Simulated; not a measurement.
```
V Pt
1.0
     2.73000    0.00000    0.00000
     0.00000    3.80000    0.00000
     0.00000    0.00000    8.32300
V Pt
2 4
Direct
  0.50000 0.50000 0.50000
  0.00000 0.00000 0.00000
  0.00000 0.00000 0.65900
  0.50000 0.50000 0.15900
  0.50000 0.50000 0.84100
  0.00000 0.00000 0.34100
```

Space group Immm; not relaxed (largest force 0.4 eV/Å); the calculation finds a residual pressure of about 6 GPa at this fixed cell; spin-polarised.

All numbers below come from an electronic-structure code, DFT PBE, scalar-relativistic, plane waves, PAW.

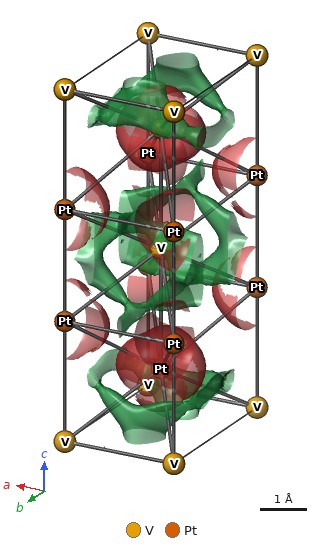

VPt2. Deformation density (self-consistent density less superposed neutral spherical atoms): green surfaces at +0.05 and red ones at −0.05 e/Å³, in the conventional cell seen at an oblique angle (the regions close to the nuclei are left out). Cores are masked to 0.9 Å (V) and 0.9 Å (Pt).

Core electrons are frozen (PAW), so the fields are smoothed inside the atomic spheres.

**What does the deformation density say about the bonding?**

Pt–Pt (2.65 Å): Δρ is +0.04 e/Å³ at the midpoint.
- Pt–V (2.69 Å): Δρ is +0.06 e/Å³ at the midpoint.
- V–V (2.73 Å): Δρ is +0.05 e/Å³ at the midpoint.
- Over the whole cell, outside the masked cores, the largest gain, 0.07 e/Å³, lies 1.3 Å from a platinum nucleus and 1.4 Å from a vanadium one, and the largest loss lies at the edge of the masked core of Pt.
- The rearranged charge, half the integral of |Δρ|, is about 0.30 e an atom.
- Bader charges: V +1.22 and Pt −0.61 e. Among metals such charges hang on how the charge between the atoms is shared out.

**Metal or insulator at this level?**

It is a metal at this level of theory.

The run behind this (3 atoms in its input) needed 2.1 min of wall time on 2 threads of Arm Neoverse N1, with a peak memory of 1.1 GiB. The command was `dft run input.yaml --threads 2 --pin off --max-ram 4096MiB --backend cpu --events-out ev --progress --plain --runs-dir out`. The host was shared with other jobs. The program was a development build.
